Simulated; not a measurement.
**Al₃GaN₄: density, localisation and related maps**

```cif
data_structure
_symmetry_space_group_name_H-M 'P 1'
_symmetry_Int_Tables_number 1
_cell_length_a 4.3758
_cell_length_b 4.3803
_cell_length_c 4.4541
_cell_angle_alpha 88.338
_cell_angle_beta 89.516
_cell_angle_gamma 88.742
_cell_volume 85.31
loop_
_atom_site_label
_atom_site_type_symbol
_atom_site_fract_x
_atom_site_fract_y
_atom_site_fract_z
_atom_site_occupancy
Al1 Al 0.99561 0.50459 0.51050 1
Al2 Al 0.50298 0.99909 0.49977 1
Al3 Al 0.50052 0.48628 0.99917 1
Ga1 Ga 0.99616 0.00277 0.99719 1
N1 N 0.74383 0.75280 0.74980 1
N2 N 0.25620 0.26683 0.73503 1
N3 N 0.25642 0.73210 0.25278 1
N4 N 0.74828 0.25554 0.25577 1
```

Space group P1; a structure from a database of computed crystals, not necessarily the ambient phase; changed on purpose from its base cell (all atoms moved at random (sigma 0.03 A a component), cell strained at random (sigma 0.01)); not relaxed (largest force 1.6 eV/Å).

Theory: DFT r2SCAN, scalar-relativistic, plane waves, PAW.

The density is the valence pseudo-density of a PAW calculation; it isn't the true density close to the nuclei.

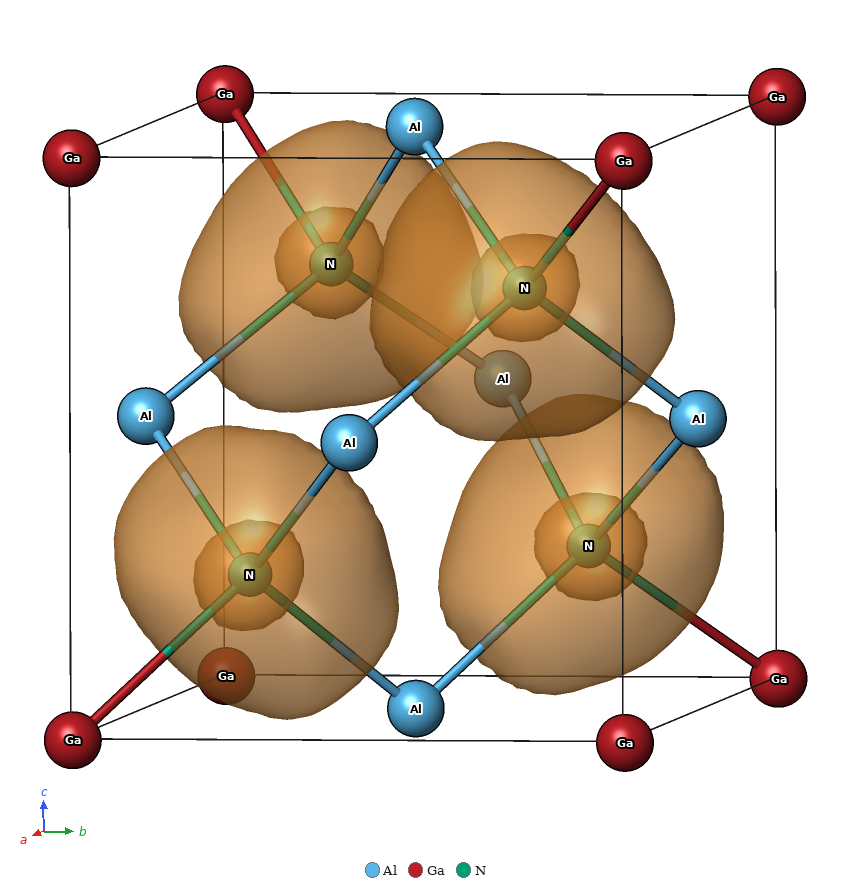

Figure 1. Isosurface of the ELF at 0.65 (orange), seen slightly off an axis. Only the valence region is drawn (cores and ρ < 0.01 e/Å³ removed). Sticks mark near contacts.

> What do the ELF domains correspond to?

The surface consists of four regions on N in which the atom's valence shell and bonds are merged, counted in one cell of 8 atoms. Any copies at cell faces, edges or corners count once. Profiles from the grid: Al–N (1.81 Å): the ELF peaks at about 0.90 between the atoms, as expected for a polar covalent bond. Ga–N (1.93 Å): the ELF peaks at about 0.85 in the valence shell of N, 0.7 Å from its nucleus, and is about 0.45 at the midpoint.

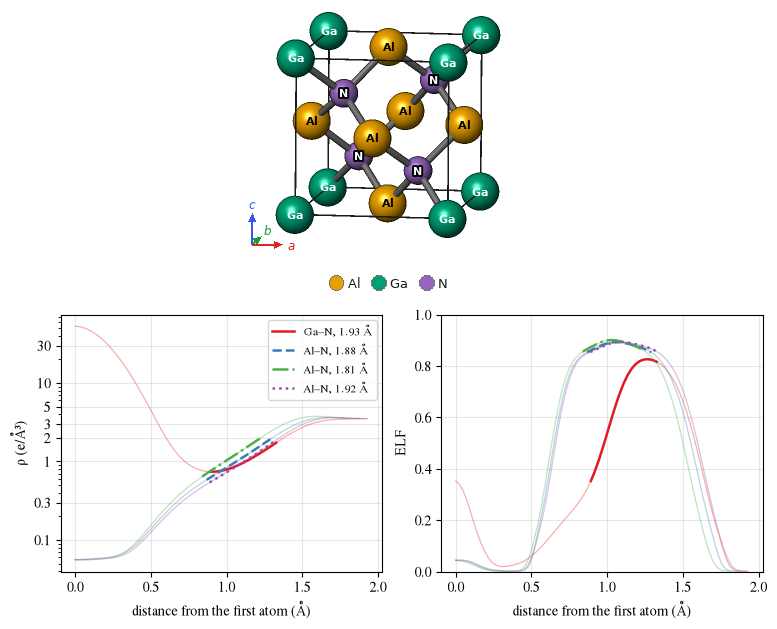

Figure 2. Valence electron density and ELF along straight lines between neighbouring atoms. Thin, pale parts lie inside the atomic spheres. The structure is drawn too.

> Compare the contacts.

Ga–N (1.93 Å): ρ is about 0.76 e/Å³ halfway; the ELF peaks at about 0.85 in the valence shell of N, 0.7 Å from its nucleus, and is about 0.45 at the midpoint.
Al–N (1.88 Å): ρ at the midpoint is about 0.71 e/Å³; the ELF peaks at about 0.90 between the atoms: a shared but strongly polarised pair.
Al–N (1.81 Å): the density is about 0.79 e/Å³ at the midpoint; the ELF peaks at about 0.90 between the atoms, as expected for a polar covalent bond.
Al–N (1.92 Å): the density is about 0.66 e/Å³ at the midpoint; the ELF peaks at about 0.90 between the atoms: a shared but strongly polarised pair.

> Does the calculation make it a metal, or give it a gap?

It is gapped, with a Kohn–Sham gap of 3.5 eV at the computed k-points (the band edges may lie off the mesh, which would make the gap smaller).

Cost: the r2SCAN single point behind this (8 atoms in its input) needed 63 s (wall time) on 2 threads of Intel Xeon at 2.5 GHz (Skylake/Cascade Lake), with a peak memory of 0.67 GiB. Launch command: `dft run input.yaml --threads 2 --pin off --max-ram 5120MiB --backend cpu --events-out ev --progress --plain --runs-dir out`. The host was shared with other jobs. The program was a development build.
